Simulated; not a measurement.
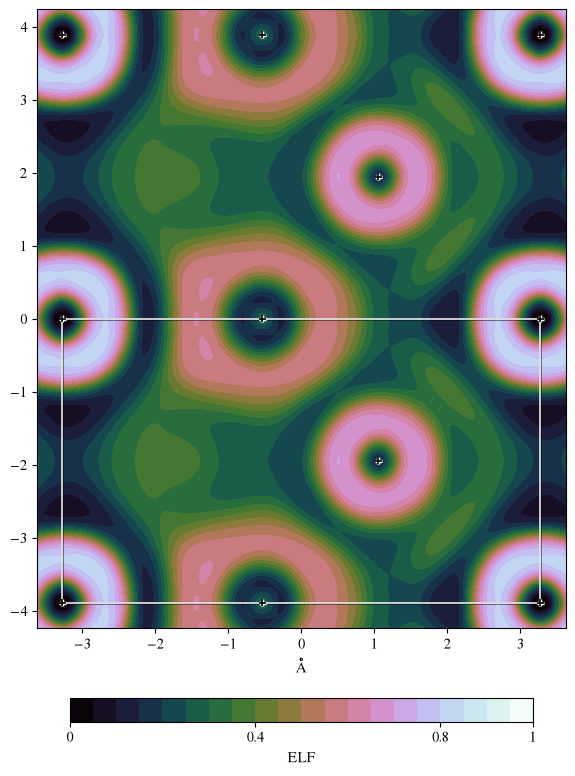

The electron localisation function on a plane through atoms (crosses mark nuclei in the plane).

All numbers below come from DFT PBEsol, scalar-relativistic, plane waves, PAW.

Candidates:
A. ZrAsRu, a = 6.55 Å, b = 6.55 Å, c = 3.89 Å, α = 90.00°, β = 90.00°, γ = 120.00°. Space group P-62m; a cell that goes back to a database of computed crystals (as listed there, or changed since), not necessarily the ambient phase; computed without spin polarisation.
B. ZrSe₃, a = 5.35 Å, b = 3.72 Å, c = 9.50 Å, α = 90.00°, β = 97.33°, γ = 90.00°. Space group P2₁/m.
C. Ti₃O, a = 5.10 Å, b = 5.10 Å, c = 9.37 Å, α = 90.00°, β = 90.00°, γ = 120.00°. Space group P-31c; computed without spin polarisation.

> Which candidate gave the map?

Candidate A: ZrAsRu on the (100) plane of the conventional cell, which holds Zr, As and Ru. As–Ru (2.52 Å): the ELF is about 0.35 at the midpoint. Zr–As (2.74 Å): the ELF is about 0.25 at the midpoint.

Wall time of the runs: PBEsol single point (2 runs, 9 to 16 atoms), 2.6 to 3 min each on 4 threads of Arm Neoverse N1; PBEsol cell relaxation (8 atoms), 4.2 min on 4 threads of AMD EPYC (Zen 3). Each time covers all that its run computed. The hosts were shared, so the times are rough. The program was a development build.
